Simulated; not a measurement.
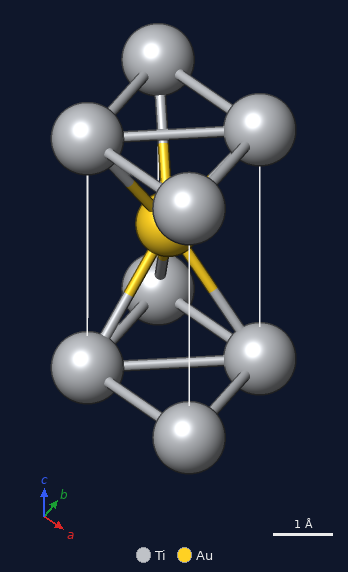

A crystal of TiAu (set up in P-6m2), before the relaxation. A ball-and-stick model of the cell of the calculation, seen from a free direction.

Case: no spin polarisation.

The calculation used DFT PBE, scalar-relativistic, plane waves, PAW.

Input
```yaml
crystal:
  lattice:
    - [2.9864759274, 0.0, 0.0]
    - [-1.4932379637, 2.5863640209, 0.0]
    - [0.0, 0.0, 4.554018]
  atoms:
    - { symbol: Ti, position: [0.0, 0.0, 0.0] }
    - { symbol: Au, position: [0.3333333333, 0.6666666667, 0.5] }
basis:
  ecutwfc: 420
kpoints:
  mp_grid: { grid: [18, 18, 10] }
hamiltonian:
  xc: pbe
scf:
  occupations: { method: gaussian, width: 0.1 }
  lower_state_search: "off"
output:
  forces: true
  stress: true
  eigenvalues: true
  write_density: true
  write_potential: true
  elf: true
  volumetric_format: npy
relax:
  adjacent_minimum: "off"
  f_tol: 0.01
  max_steps: 60
  cell: { stress_tol: 0.05 }
```

Run as
```bash
dft run input.yaml --threads 1 --pin off --max-ram 2560MiB --backend cpu --events-out ev --progress --plain --runs-dir out
```

**Where does the relaxation end?**

No atom moves by more than 0.005 Å relative to the cell. Cell: a = b 2.986 → 3.000 Å (+0.4 %), c 4.554 → 4.495 Å (−1.3 %). Volume −0.4 %. Among the contacts that change: Ti1–Au2 2.856 → 2.837 Å, Au2–Au2 2.986 → 3.000 Å, Ti1–Ti1 2.986 → 3.000 Å. The space group stays P-6m2 (No. 187). The energy falls by 1.5 meV per cell of the calculation in 4 accepted moves (6 points after the start). All forces vanish by symmetry, so only the cell relaxes. Pressure: −1.03 GPa at the start and 0.00 GPa at the end. The line search rejected the trial step at point 1 of the run, counted from 0. At 1 point the geometry stayed and the basis and grid were re-selected for the new cell (energy shift of 0.1 meV per cell of the calculation at most each time). Cost: 2.1 min on 1 thread of Arm Neoverse V1 (shared host), peak memory 0.47 GiB.

Step by step:

```csv
step,"E − E(0), meV/atom","pressure, GPa","volume, Å³/atom",note
0,0.00,-1.03,17.588,
1,0.47,1.67,17.246,rejected
2,-0.58,-0.02,17.462,
3,-0.62,0.09,17.455,
4,-0.73,0.24,17.469,
5,-0.76,0.00,17.514,
6,-0.74,0.00,17.514,"same geometry, new basis"
```

The end point in the same view:

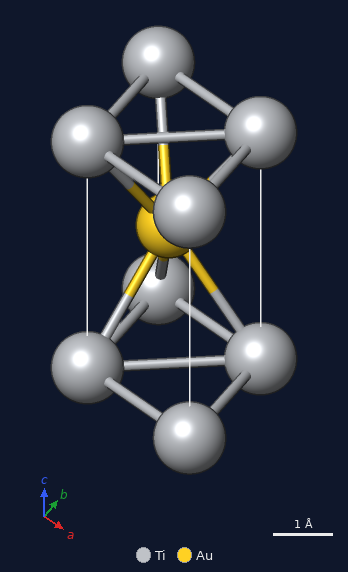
